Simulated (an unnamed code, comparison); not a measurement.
System: PtTe₂ (trigonal 1T), space group P-3m1 (No. 164).

Computed with the unnamed code: density functional and related methods for the ideal system with static nuclei, beside a published experiment.

The measurement: single-crystal X-ray diffraction; small single crystal.

Settings: LDA: 420 eV, k mesh 12×12×8, own relaxed cell; PBE+D3(BJ): 420 eV, k mesh 12×12×8, own relaxed cell; PBE: 420 eV, k mesh 12×12×8, own relaxed cell; PBEsol: 420 eV, k mesh 12×12×8, own relaxed cell.

Describe the result: the lattice constant a (P-3m1, standard setting, hexagonal axes) by several levels of theory beside the measured value. The cases: LDA; PBE+D3(BJ); PBE; PBEsol.

The measured value is 4.0257 Å. Nearest: LDA. From nearest to farthest: LDA 4.020 (−0.1 %); PBEsol 4.043 (+0.4 %); PBE+D3(BJ) 4.052 (+0.7 %); PBE 4.089 (+1.6 %) (values in Å). The measurement lies within the span of the levels: LDA falls short and PBE overshoots, the usual pattern of over- and underbinding.

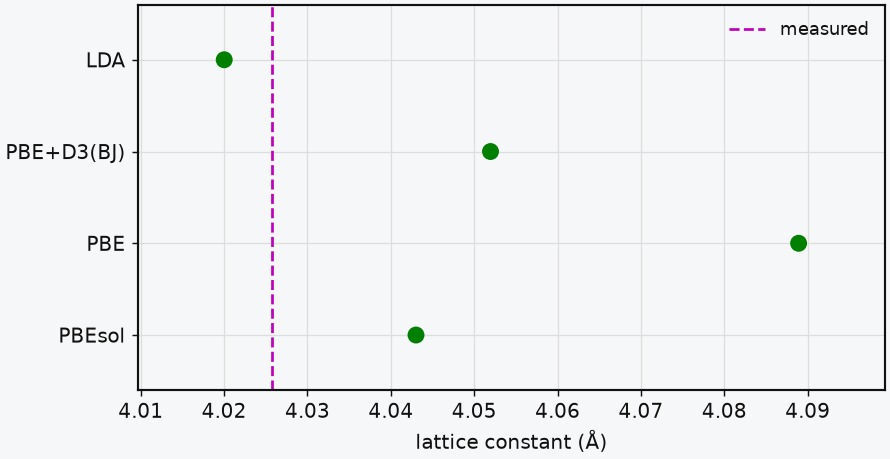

Note: about the measurement: measurement temperature not stated; about the measurement and the calculation: same quantity of the same phase and setting; measured at unstated temperature, computed for static nuclei; runs made as convergence tests (coarser mesh, lower cutoff, thinner slab) are left out here.

Notes kept with the whole set of runs made for this paper; some concern runs or levels that aren't shown here:
- The PBE+D3(BJ) cell is sensitive to the k mesh: c moves from 5.133 to 5.100 Å between the 6×6×4 mesh of the earlier, looser relaxation and the final 12×12×8 mesh; a still denser mesh was not tried.
- The PBEsol cell is sensitive to the k mesh: c moves from 5.177 to 5.145 Å between the 6×6×4 mesh of the earlier, looser relaxation and the final 12×12×8 mesh; a still denser mesh was not tried.
- Warning in the output of PBE+D3(BJ), cutoff lowered to 240 eV probe on 6×6×4, PBE+D3(BJ), cutoff lowered to 240 eV prerelax on 6×6×4, PBE+D3(BJ), cutoff lowered to 240 eV relax on 12×12×8, PBE+D3(BJ), cutoff lowered to 240 eV tightm on 12×12×8: Warning: basis.ecutwfc = 240 eV is below the records' recommended 420 eV, and the density's cutoff is lower with it unless basis.ecutrho_ratio is high enough to keep the records' density cutoff: compare with a run at a higher cutoff
- Cells, moduli and phonons were computed without spin-orbit coupling.
- The levels marked 'coarse k mesh' or 'cutoff lowered' are unconverged on purpose, to show what the saving costs.
- The runs used are flagged as follows: the cutoff lies below the one recommended for the datasets (PBE+D3(BJ), cutoff lowered to 240 eV probe on 6×6×4, PBE+D3(BJ), cutoff lowered to 240 eV prerelax on 6×6×4, PBE+D3(BJ), cutoff lowered to 240 eV relax on 12×12×8, PBE+D3(BJ), cutoff lowered to 240 eV tightm on 12×12×8).
- The levels differ in their occupations: smearing of 0.15 eV for PBE+D3(BJ), coarse k mesh, PBE+D3(BJ), cutoff lowered to 240 eV, PBE+D3(BJ), PBEsol; smearing of 0.1 eV for LDA, PBE.
- A check of the database entry that serves as start cell says: about 0.4 % short, ideal inner coordinate. It is no reference to that extent; relaxed levels don't depend on it.

Wall-clock times with 3 atoms in the input, where recorded: PBEsol single point, 1.4 s; PBE+D3(BJ) single point (2 runs), 1.4 to 2.2 s each; PBE+D3(BJ) cell relaxation (7 runs), 13 s to 4.9 min each; PBEsol cell relaxation (3 runs), 8.2 to 36 s each; PBE cell relaxation, 83 s; LDA cell relaxation, 1.7 min. They ran on one thread of various Arm Neoverse and Intel Xeon processors. Launch command of the longest: `dft run input.yaml --threads 1 --pin off --max-ram 2560MiB --backend cpu --events-out ev --progress --plain --runs-dir out`. This isn't a like-for-like benchmark. The hosts were shared with other jobs. The unnamed code was a development build.
